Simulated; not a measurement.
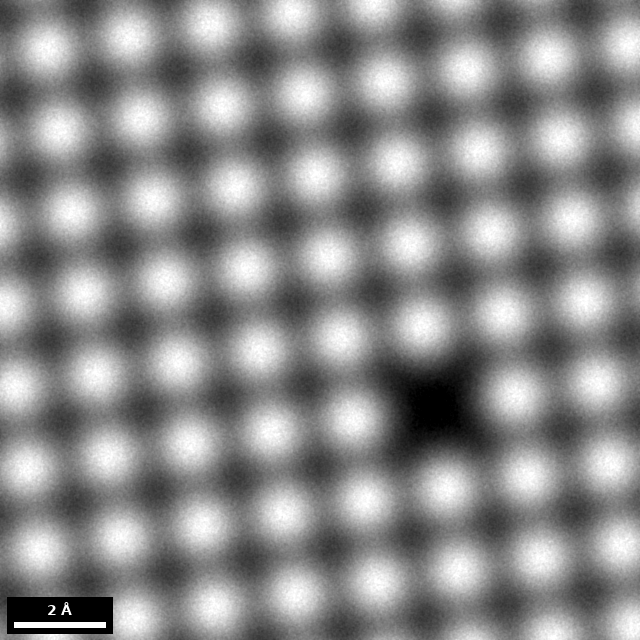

Z-contrast image of Co (Fm-3m, No. 225) along [001]. Simulated incoherent Z contrast: every atom adds Z^1.8 spread by a probe of 1.22 Å full width; channelling and multiple scattering are left out. The display is stretched by a gamma of 0.8; percentages refer to the linear signal. Shot noise was added.

The sample is 1 repeat (3.6 Å) thick. One point defect was put into the perfect crystal, without relaxing the atoms around it. Brightness is counted from the darkest point of the image. Host structure: the geometry given to an electronic-structure calculation, possibly off equilibrium.

Where is the defect (in Å from the left and the top edge), and what does its contrast suggest?

At about 10 Å from the left and 9 Å from the top. The column has all but vanished there, which points to a vacancy or a much lighter atom. The column holds 1 atom (Co) through the sample, and one Co atom is missing, so its peak vanishes.

Time and hardware: the calculation behind this took 0.79 s of wall time on 2 threads (processor not recorded). The program was a development build.
